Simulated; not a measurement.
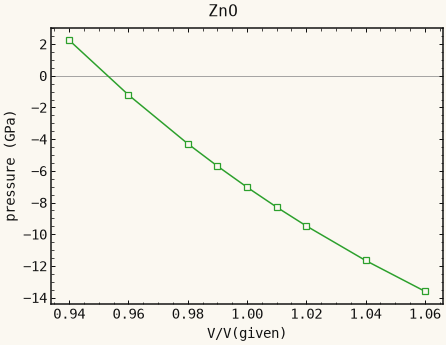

The picture above shows the pressure against V/V(given) for ZnO, space group P6_3mc (No. 186).

Starting cell:
```yaml
crystal:
  lattice:
    - [3.24940, 0.00000, 0.00000]
    - [-1.62470, 2.81406, 0.00000]
    - [0.00000, 0.00000, 5.20380]
  atoms:
    - { symbol: Zn, position: [0.33333, 0.66667, 0.00000] }
    - { symbol: Zn, position: [0.66667, 0.33333, 0.50000] }
    - { symbol: O, position: [0.33333, 0.66667, 0.38210] }
    - { symbol: O, position: [0.66667, 0.33333, 0.88210] }
```

How it was computed, with an electronic-structure code: periodic Kohn-Sham DFT of a crystal at fixed atoms, scaled to the stated factor times the given cell; pressure positive in compression. Level: LDA.

- method: all-electron PAW
- relativity: scalar
- k mesh: 11×11×6
- occupations: Fermi–Dirac
- smearing width: 0.02 eV
- nucleus: Gaussian

V(given) is 11.90 Å³/atom.

From this curve and the settings, what does the calculation give for the largest field gradient Vzz at the same points?

The largest field gradient Vzz falls from 0.773 1e21 V/m² at V/V(given) 0.94 to 0.664 1e21 V/m² at 1.06.

```
V/V(given)  largest field gradient Vzz (1e21 V/m²)
      0.94                                   0.773
      0.96                                   0.753
      0.98                                   0.733
      0.99                                   0.724
      1.00                                   0.715
      1.01                                   0.706
      1.02                                   0.698
      1.04                                   0.680
      1.06                                   0.664
```

Caveats: the atomic fractions, and in a volume scan the shape, are frozen while scaling, which makes layered, chain and framework solids too stiff.

Cost: 9 timed runs behind this (inputs of 4 atoms) needed 32 to 61 s of wall time each (median 33 s), on one thread of Arm Neoverse V2. Launch command: `dft run input.yaml --threads 1 --pin off --max-ram 6144MiB --backend cpu --events-out ev --progress --plain --runs-dir out`. The hosts were shared, so the times are rough. The program was a development build.
